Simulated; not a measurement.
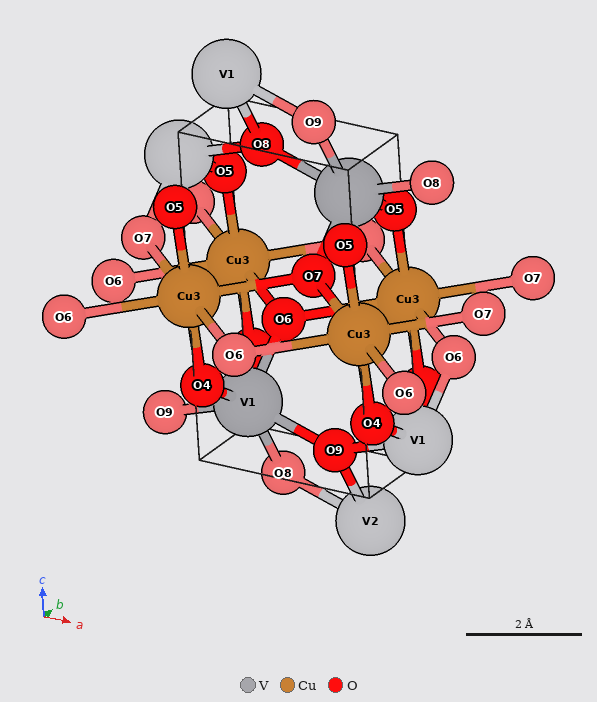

**Figure 1.** The input geometry of run 1 (ball-and-stick view of the cell of the calculation, seen slightly off an axis; neighbours outside the cell are drawn fainter; atoms are numbered from 1 in the order of the input). Near neighbours in the crystal (not all of them lie inside the picture): V has 5 O at 1.67 to 2.07 Å; Cu has 6 O at 1.88 to 2.22 Å; O has 1 Cu at 1.88 Å and 1 V at 1.71 Å; O has 2 Cu at 2.22 Å and 1 V at 1.67 Å; O has 3 V at 1.85 to 2.07 Å.

**Two runs on V2CuO6**

System: V2CuO6 (9 atoms in the cell, total charge −0.25).
Method of run 1: DFT PBE, scalar-relativistic, plane waves, PAW, spin-polarised.

The structure derives from a Materials Project entry. Text and figures count atoms from 1; the logs count them from 0 in places.

Input, run 1:
```yaml
crystal:
  lattice:
    - [0.0, -3.51759092, 0.0]
    - [-4.5949059664, 1.75879546, 0.0]
    - [2.2675078889, 0.0, -6.022014969]
  atoms:
    - { symbol: V, position: [0.1925979, 0.3851958, 0.15776075], spin: 0.01 }
    - { symbol: V, position: [0.8074021, 0.6148042, 0.84223925], spin: 0.01 }
    - { symbol: Cu, position: [0.0, 0.0, 0.5], spin: 0.57 }
    - { symbol: O, position: [0.0290533, 0.0581066, 0.22538862], spin: 0.07 }
    - { symbol: O, position: [0.9709467, 0.9418934, 0.77461138], spin: 0.07 }
    - { symbol: O, position: [0.34455636, 0.68911272, 0.39519799], spin: 0.08 }
    - { symbol: O, position: [0.65544364, 0.31088728, 0.60480201], spin: 0.08 }
    - { symbol: O, position: [0.30613193, 0.61226386, 0.93110181], spin: 0.01 }
    - { symbol: O, position: [0.69386807, 0.38773614, 0.06889819], spin: 0.01 }
magnetization:
  spin_polarized: true
total_charge: -0.25
basis:
  ecutwfc: 420
  fft_grid_basis: typed
kpoints:
  mp_grid: { grid: [8, 8, 4] }
hamiltonian:
  xc: pbe
  pseudopotentials: { kind: paw }
scf:
  occupations: { method: gaussian, width: 0.05 }
output:
  forces: true
  stress: true
  eigenvalues: true
  bader: true
  write_density: true
  volumetric_format: npy
  populations: true
```

Launched with:
```bash
dft run input.yaml --threads 2 --pin off --max-ram 4096MiB --backend cpu --events-out ev --progress --plain --runs-dir out
```

Hardware: 2 threads of Arm Neoverse N1, 98 GiB of memory available, shared host.

Output, shortened to warnings, some set-up lines, iterations and results (run 1):
```
Basis set: ecut = 420 eV, 1907 PW (Γ), exchange–correlation on 48×72×90 points (8 copies of the dense FFT grid, shifted against one another)
Symmetry: 4 space group operations
k-points: 78 of 256
Initial density: superposition of atomic densities (chi_scale 0.1, normalization cell, long waves kept (reshape's long-wave potential 0.07 eV rms))
[...]
SCF iter   1: F=—  HF=-15839.401339 eV  |F-HF|=—  |Δ(HF+E_count)|=         —  Δρ=3.93e-2 (↑3.93e-2 ↓3.89e-2)  dr2=4.74e0  dr2_m=3.52e-2  M=0.101 μB ∫|m|=0.180 μB  β_m=0.30  …
SCF iter   2: F=—  HF=-15845.723707 eV  |F-HF|=—  |Δ(HF+E_count)|=    6.32e0  Δρ=2.65e-2 (↑2.46e-2 ↓2.65e-2)  dr2=2.50e0  dr2_m=2.20e-2  M=0.111 μB ∫|m|=0.147 μB  β_m=0.35  …
SCF iter   3: F=—  HF=-15850.572055 eV  |F-HF|=—  |Δ(HF+E_count)|=    4.85e0  Δρ=1.80e-2 (↑1.69e-2 ↓1.80e-2)  dr2=1.33e0  dr2_m=1.29e-2  M=0.130 μB ∫|m|=0.151 μB  β_m=0.41  …
SCF iter   4: F=—  HF=-15854.087473 eV  |F-HF|=—  |Δ(HF+E_count)|=    3.52e0  Δρ=1.68e-2 (↑9.48e-3 ↓1.68e-2)  dr2=7.71e-1  dr2_m=2.53e-2  M=0.257 μB ∫|m|=0.260 μB  β_m=0.67  …
SCF iter   5: F=—  HF=-15854.616992 eV  |F-HF|=—  |Δ(HF+E_count)|=   5.30e-1  Δρ=1.34e-2 (↑1.34e-2 ↓6.89e-3)  dr2=5.66e-2  dr2_m=8.20e-2  M=0.613 μB ∫|m|=0.619 μB  β_m=0.83  …
[... 6 lines ...]
SCF iter  12: F=—  HF=-15854.679722 eV  |F-HF|=—  |Δ(HF+E_count)|=   8.82e-7  Δρ=3.38e-5 (↑3.38e-5 ↓1.30e-5)  dr2=2.10e-6  dr2_m=3.04e-7  M=0.750 μB ∫|m|=0.784 μB  β_m=0.95  …
SCF iter  13: F=—  HF=-15854.679722 eV  |F-HF|=—  |Δ(HF+E_count)|=   6.32e-8  Δρ=3.42e-5 (↑1.02e-5 ↓3.42e-5)  dr2=1.06e-6  dr2_m=2.91e-7  M=0.750 μB ∫|m|=0.784 μB  β_m=0.79  …
SCF iter  14: F=—  HF=-15854.679722 eV  |F-HF|=—  |Δ(HF+E_count)|=   8.53e-8  Δρ=9.39e-6 (↑7.99e-6 ↓9.39e-6)  dr2=2.74e-7  dr2_m=1.61e-9  M=0.750 μB ∫|m|=0.784 μB  β_m=0.85  …
SCF iter  15: F=-15854.679722 eV  HF=-15854.679722 eV  |F-HF|=3.97e-8  |Δ(HF+E_count)|=   2.10e-8  Δρ=3.80e-6 (↑3.67e-6 ↓3.80e-6)  dr2=7.53e-8  dr2_m=2.51e-10  M=0.750 μB …
SCF 1 converged in 15 iterations: F = -15854.679722 eV  dr2 = 7.53e-8
SCF converged after 15 iterations
Magnetization: 0.7500 μB (41.0000 up, 40.2500 down)
Absolute magnetization: 0.7877 μB (∫|ρ↑−ρ↓|, with the PAW one-centre terms)
Spin contamination: 0.0047 ħ² per cell (⟨S²⟩ above its minimum at these occupations)
Per-site moments (μB) at R_I (Å): [(0.003401201478936241, 0.6878704471811308), (0.00340120147893609, 0.6878704471811308), (0.45631029357959135, 0.7746104333166517), (0.049200486440710345, 0.7035703379376568), (0.049200486440710386, 0.7035703379376567), (0.05309809127270131, 0.6878704471811308), …
Free energy (F): -15854.679722 eV
Harris-Foulkes:  -15854.679722 eV  (|F-HF|=3.97e-8)
Internal energy: -15854.676806 eV  (E = F + TS)
E sigma→0 (E₀):  -15854.678264 eV
Entropy (-TS):   -0.002916 eV (-0.324 meV/atom)
Fermi energy:    8.583503 eV
--- Per-component energies (eV) ---
  E_band       = -1048.371454
  E_kinetic    = 2021.197995
  E_local      = -9932.521975  (includes V_loc(G=0)·N_el)
  E_nonlocal   = 579.822723
  E_hartree    = 4171.990079
  E_xc         = -792.198545
  E_vxc        = -1009.719750  (∫ρ·V_xc dr)
  E_paw        = -4830.650811  (= ΣΔE_a)
  E_vpaw       = -1051.153170  (= ΣTr[D̂ρ^β])
  E_aug_tail   = 0.015396  (compensation charges beyond the density's cutoff)
  E_ewald      = -7072.331667
  E_smearing   = -0.002916  (= −TS)
  E_closure    = -0.000000  (closes the sum)
  E_deformation_potential = -4.119211  (in the stress; not in F)
  Σ components = -15854.679722   (vs F -15854.679722, Δ=0.00e0)
--- Forces (eV/Å), atoms counted from 1 ---
  atom   1  V      0.06542520    -0.00000000    -0.17136023
  atom   2  V     -0.06542520     0.00000000     0.17136023
  atom   3  Cu     0.00000000    -0.00000000     0.00000000
  atom   4  O     -0.27395940     0.00000000     0.19020874
  atom   5  O      0.27395940    -0.00000000    -0.19020874
  atom   6  O      0.26065216     0.00000000     0.14899545
  atom   7  O     -0.26065216    -0.00000000    -0.14899545
  atom   8  O     -0.08637390     0.00000000    -0.00397349
  atom   9  O      0.08637390    -0.00000000     0.00397349
  max |Σ_I F_I| component: 7.89e-31 eV/Å
--- Stress (GPa, compression-positive) ---
        3.340842      -0.000000      -1.069243
       -0.000000       5.051633       0.000000
       -1.069233       0.000000       3.943262
  P = ⅓ Tr σ = 4.1119 GPa (41.119 kbar)
--- Löwdin populations: 9 sites ---
  site symbol       q [e]    m [muB]
     0      V     11.6562     0.0027
     1      V     11.6562     0.0027
     2     Cu     17.8358     0.4353
     3      O      6.6402     0.0711
     4      O      6.6402     0.0711
     5      O      6.5884     0.0690
[...]
```

For run 2 the input was changed thus:
```diff
-    - { symbol: O, position: [0.9709467, 0.9418934, 0.77461138], spin: 0.07 }
+    - { symbol: O, position: [0.9567324263, 0.9418934, 0.77461138], spin: 0.07 }
-total_charge: -0.25
```

How does run 2 compare with run 1?

The total energies belong to different systems, so their difference says nothing on which is more stable or more accurate. A gap of 0.24 eV opens on the mesh, where run 1 has none. The net moment of the cell goes from 0.75 to 1.00 μB. The largest force goes from 0.334 to 0.244 eV/Å. A charged cell is computed with a uniform neutralising background, so its energy and pressure depend on the cell and aren't those of a real crystal. The SCF takes 17 iterations against 15. The irreducible k-points go from 78 to 132. On the same kind of shared host run 2 took about 2.2 times as long.

Output, shortened to warnings, some set-up lines, iterations and results (run 2):
```
Basis set: ecut = 420 eV, 1907 PW (Γ), exchange–correlation on 48×72×90 points (8 copies of the dense FFT grid, shifted against one another)
Symmetry: 1 space group operations
k-points: 132 of 256 (time reversal used)
Initial density: superposition of atomic densities (chi_scale 0.1, normalization cell, long waves kept (reshape's long-wave potential 0.07 eV rms))
[...]
SCF iter   1: F=—  HF=-15842.765994 eV  |F-HF|=—  |Δ(HF+E_count)|=         —  Δρ=4.66e-2 (↑4.66e-2 ↓4.65e-2)  dr2=6.70e0  dr2_m=3.20e-2  M=0.135 μB ∫|m|=0.232 μB  β_m=0.30  …
SCF iter   2: F=—  HF=-15848.048570 eV  |F-HF|=—  |Δ(HF+E_count)|=    5.28e0  Δρ=2.79e-2 (↑2.61e-2 ↓2.79e-2)  dr2=2.92e0  dr2_m=2.21e-2  M=0.093 μB ∫|m|=0.144 μB  β_m=0.32  …
SCF iter   3: F=—  HF=-15852.591121 eV  |F-HF|=—  |Δ(HF+E_count)|=    4.54e0  Δρ=1.87e-2 (↑1.79e-2 ↓1.87e-2)  dr2=1.52e0  dr2_m=1.18e-2  M=0.099 μB ∫|m|=0.135 μB  β_m=0.34  …
SCF iter   4: F=—  HF=-15855.979540 eV  |F-HF|=—  |Δ(HF+E_count)|=    3.39e0  Δρ=1.58e-2 (↑1.16e-2 ↓1.58e-2)  dr2=9.02e-1  dr2_m=9.99e-3  M=0.160 μB ∫|m|=0.165 μB  β_m=0.61  …
SCF iter   5: F=—  HF=-15856.649225 eV  |F-HF|=—  |Δ(HF+E_count)|=   6.70e-1  Δρ=1.00e-2 (↑1.00e-2 ↓5.09e-3)  dr2=5.26e-2  dr2_m=3.88e-2  M=0.403 μB ∫|m|=0.407 μB  β_m=0.78  …
[... 8 lines ...]
SCF iter  14: F=—  HF=-15856.777506 eV  |F-HF|=—  |Δ(HF+E_count)|=   1.32e-6  Δρ=1.94e-5 (↑1.44e-5 ↓1.94e-5)  dr2=1.30e-6  dr2_m=1.73e-8  M=1.000 μB ∫|m|=1.039 μB  β_m=0.87  …
SCF iter  15: F=—  HF=-15856.777506 eV  |F-HF|=—  |Δ(HF+E_count)|=   3.27e-9  Δρ=8.35e-6 (↑4.46e-6 ↓8.35e-6)  dr2=2.15e-7  dr2_m=7.37e-9  M=1.000 μB ∫|m|=1.039 μB  β_m=0.94  …
SCF iter  16: F=—  HF=-15856.777506 eV  |F-HF|=—  |Δ(HF+E_count)|=   3.15e-8  Δρ=1.83e-6 (↑1.68e-6 ↓1.83e-6)  dr2=2.27e-8  dr2_m=1.48e-10  M=1.000 μB ∫|m|=1.039 μB  β_m=0.97  …
SCF iter  17: F=-15856.777506 eV  HF=-15856.777506 eV  |F-HF|=3.93e-9  |Δ(HF+E_count)|=   7.37e-9  Δρ=1.13e-6 (↑1.04e-6 ↓1.13e-6)  dr2=7.42e-9  dr2_m=2.93e-11  M=1.000 μB …
SCF 1 converged in 17 iterations: F = -15856.777506 eV  dr2 = 7.42e-9
SCF converged after 17 iterations
Magnetization: 1.0000 μB (41.0000 up, 40.0000 down)
Absolute magnetization: 1.0412 μB (∫|ρ↑−ρ↓|, with the PAW one-centre terms)
Spin contamination: 0.0029 ħ² per cell (⟨S²⟩ above its minimum at these occupations)
Per-site moments (μB) at R_I (Å): [(0.007728238875009031, 0.6878704471811308), (0.007738069210929433, 0.6878704471811308), (0.5746957588939425, 0.7746104333166517), (0.06965055150527118, 0.7035703379376568), (0.0698429542693106, 0.7038725815461458), (0.0753038553086381, 0.6878704471811308), …
Free energy (F): -15856.777506 eV
Harris-Foulkes:  -15856.777506 eV  (|F-HF|=3.93e-9)
Internal energy: -15856.777505 eV  (E = F + TS)
E sigma→0 (E₀):  -15856.777505 eV
Entropy (-TS):   -0.000001 eV (-0.000 meV/atom)
Fermi energy:    8.092472 eV
--- Per-component energies (eV) ---
  E_band       = -1060.642257
  E_kinetic    = 2015.548709
  E_local      = -9916.119519  (includes V_loc(G=0)·N_el)
  E_nonlocal   = 575.057082
  E_hartree    = 4157.799654
  E_xc         = -789.763354
  E_vxc        = -1006.501827  (∫ρ·V_xc dr)
  E_paw        = -4826.660136  (= ΣΔE_a)
  E_vpaw       = -1044.242126  (= ΣTr[D̂ρ^β])
  E_aug_tail   = 0.015367  (compensation charges beyond the density's cutoff)
  E_ewald      = -7072.655309
  E_smearing   = -0.000001  (= −TS)
  E_closure    = 0.000000  (closes the sum)
  Σ components = -15856.777506   (vs F -15856.777506, Δ=0.00e0)
--- Forces (eV/Å), atoms counted from 1 ---
  atom   1  V     -0.02099649     0.00890000    -0.18445238
  atom   2  V      0.00676629     0.03934557     0.18796914
  atom   3  Cu     0.00414750     0.03814963    -0.00531258
  atom   4  O     -0.06968688    -0.01755845     0.04981182
  atom   5  O      0.08111817    -0.22525528    -0.04746084
  atom   6  O      0.11128251     0.02647841     0.11372520
  atom   7  O     -0.11331217     0.01295286    -0.11293442
  atom   8  O     -0.06912486     0.06679180     0.01319427
  atom   9  O      0.06980410     0.05019367    -0.01453275
  max |Σ_I F_I| component: 7.45e-6 eV/Å
--- Stress (GPa, compression-positive) ---
        4.060493       0.159258      -0.426691
        0.159258       4.394052      -0.147586
       -0.426692      -0.147587       3.832550
  P = ⅓ Tr σ = 4.0957 GPa (40.957 kbar)
--- Löwdin populations: 9 sites ---
  site symbol       q [e]    m [muB]
     0      V     11.6274     0.0080
     1      V     11.6273     0.0081
     2     Cu     17.7625     0.5445
     3      O      6.6198     0.1003
     4      O      6.6200     0.1005
     5      O      6.5694     0.0983
     6      O      6.5694     0.0981
     7      O      6.6542     0.0170
[...]
```

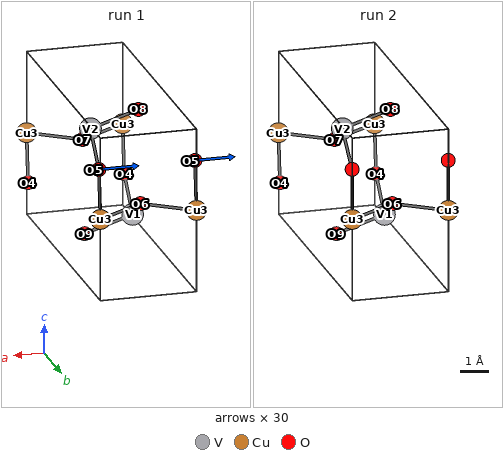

**Figure 2.** The two input geometries at one scale (ball-and-stick view of the cell of the calculation, seen at an oblique angle). The blue arrows on the first give the shifts of the atoms relative to the cell, magnified 30 times. The largest move is that of O5, 0.050 Å. V and Cu stay in place. The lattice vectors keep their values.

The two runs side by side:

```csv
quantity,run 1,run 2
outcome,converged,converged
free energy per atom (eV),−1761.6311,−1761.8642
gap on the mesh (eV),0.00,0.24
net moment of the cell (μB),0.75,1.00
absolute moment of the cell (μB),0.79,1.04
pressure (GPa),4.11,4.10
largest force (eV/Å),0.334,0.244
SCF iterations,15,17
irreducible k-points,78,132
plane waves at Γ,1907,1907
wall time (shared host),2.4 min,5.3 min
```

For run 2: Semilocal DFT without U tends to delocalise the d electrons of such compounds and to underestimate the gap.
